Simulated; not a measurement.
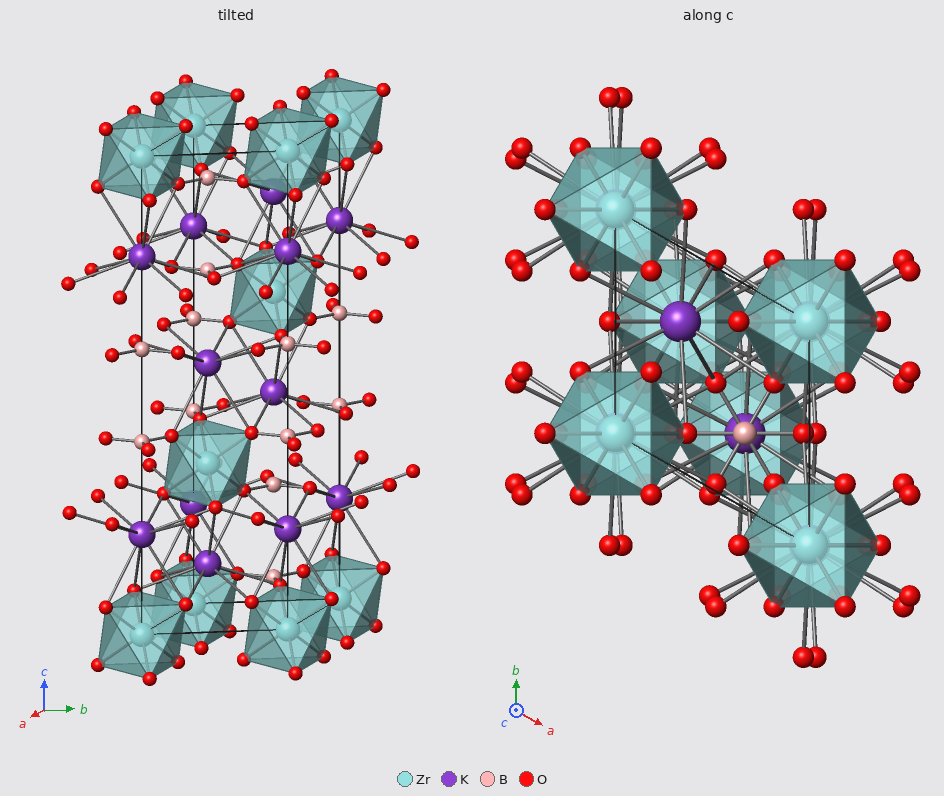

Drawn in the polyhedral manner and seen slightly off an axis and along the c axis. The box is the conventional unit cell; atoms on or close to its faces, edges and corners are drawn wherever they repeat. Some neighbours outside the box are added. Cell: a = 5.26 Å, b = 5.26 Å, c = 17.46 Å, α = 90.00°, β = 90.00°, γ = 120.00°.

About the cell: it is a structure as deposited in the Crystallography Open Database, scaled to 98.9 % of the listed volume, and it is unrelaxed. It went into a calculation with the program.

In words:

The structure is one of K₂ZrB₂O₆. The lattice is rhombohedral (trigonal R) and the space group R-3m (No. 166). One cell contains 6 K, 3 Zr, 6 B, 18 O, 33 atoms in all. The polyhedra are ZrO6 octahedra; they share no atoms with one another. Zr bonds to six O in an octahedral arrangement at about 2.1 Å. About every K there are nine O at about 2.8 to 2.9 Å. B is linked to three O in a trigonal planar arrangement at about 1.4 Å. O is coordinated by three K, one B and one Zr (about 2.8 to 2.9 Å to K, 1.4 Å to B, 2.1 Å to Zr). With all bonds counted the structure is a three-dimensional framework. Leaving out the bonds to K, what remains is ZrB2O6 layers parallel to (001).

The calculation: unnamed code, DFT, PAW plane waves, r2SCAN, with a 500 eV plane-wave basis, k-points about 0.24 Å⁻¹ apart, Fermi-Dirac smearing of 0.1 eV, no spin polarisation.

Is the electronic structure metallic or gapped?

An insulator at this level, with a gap of 4.26 eV on the k-mesh.

What charge does Bader's analysis assign to each element?

K +0.86 e; Zr +2.75 e; B +2.42 e; O -1.55 e.

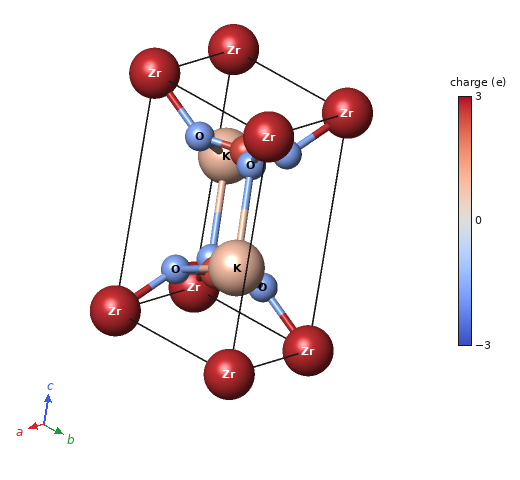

The atoms coloured by those charges. The run's cell of 11 atoms is drawn, so axes and origin can differ from the first picture.

Can this geometry be taken as optimised?

No. The largest force is 0.18 eV/Å, on O. The pressure is 2.3 GPa, so the cell would expand.

The run behind this (11 atoms in its input) took 90 s of wall time on one thread of Intel Xeon 6975P-C (Granite Rapids), with a peak memory of 0.9 GiB. Command: `dft run input.yaml --threads 1 --pin off --max-ram 2560MiB --backend cpu --events-out ev --progress --plain --runs-dir out`. The host was shared with other jobs. The program was a development build.
